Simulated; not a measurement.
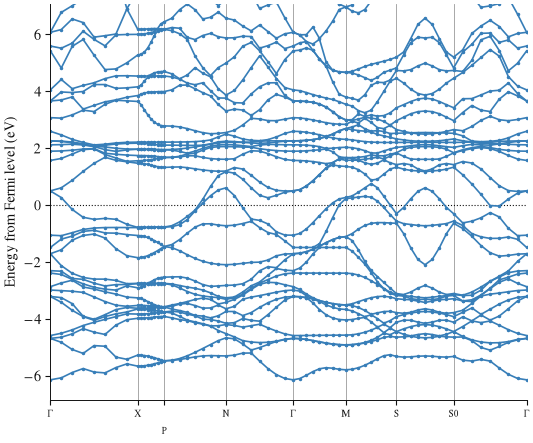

Band structure of ThGe2Pd2, space group I4/mmm, 5 atoms in the cell. DFT, PBE, all-electron PAW with datasets made for the crystal, scalar-relativistic, no spin polarisation, 8×8×10 k mesh, Fermi-Dirac smearing of 0.03 eV. Energies are counted from the Fermi level. The path runs straight from each named point to the next.

A metal: 3 bands cross the Fermi level along this path. At S0 the nearest levels lie 0.30 eV below and 1.33 eV above the Fermi level.

The atoms aren't at rest in this cell (largest force 0.8 eV/Å), so the relaxed material can differ. The cell is at 5 GPa in this functional. Spin-orbit coupling is left out, which matters for Th.

Cost: the run behind this (5 atoms in its input) took 2.4 min of wall time on 2 threads (processor not recorded). The program was a development build.
